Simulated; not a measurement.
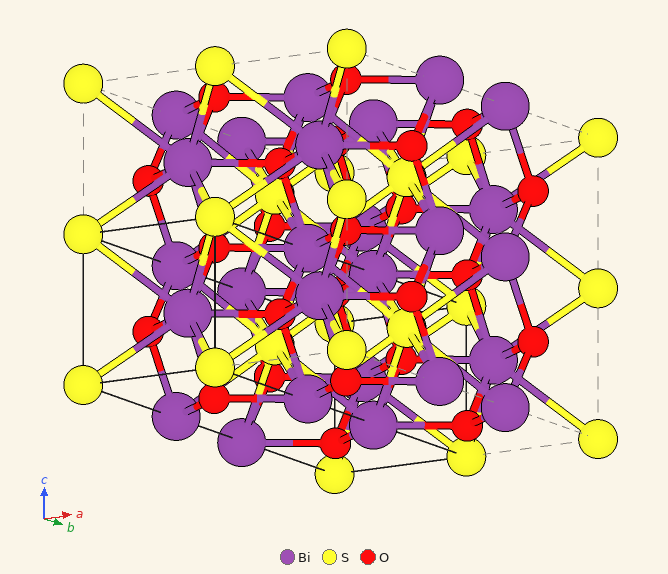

Ball-and-stick model, viewed from a general direction. The picture spans 2×1×2 cells, one conventional unit cell being drawn with solid lines.

Bi2SO2, space group Pnnm (No. 58), a = 3.82 Å, b = 11.91 Å, c = 3.82 Å, α = 90.00°, β = 90.00°, γ = 90.00°.

Level of theory and settings: DFT PBEsol, scalar-relativistic, plane waves, PAW, an energy cutoff of 420 eV, 8×4×8 k-points, Gaussian smearing of 0.02 eV, no spin polarisation.

Classify it as metallic or gapped, with the value.

A semiconductor at this level, with a gap of 0.77 eV on the k-mesh (the true edges may lie between mesh points, so the gap can be somewhat smaller).

The initial geometry was a structure listed in the Materials Project. This is the structure after a relaxation with DFT PBEsol, scalar-relativistic, plane waves, PAW.

Time and hardware: a run of the PBEsol cell relaxation behind this (10 atoms in its input) took 8.5 min of wall time on 2 threads of Arm Neoverse V1, with a peak memory of 0.84 GiB. The host was shared, and the program was a development build.
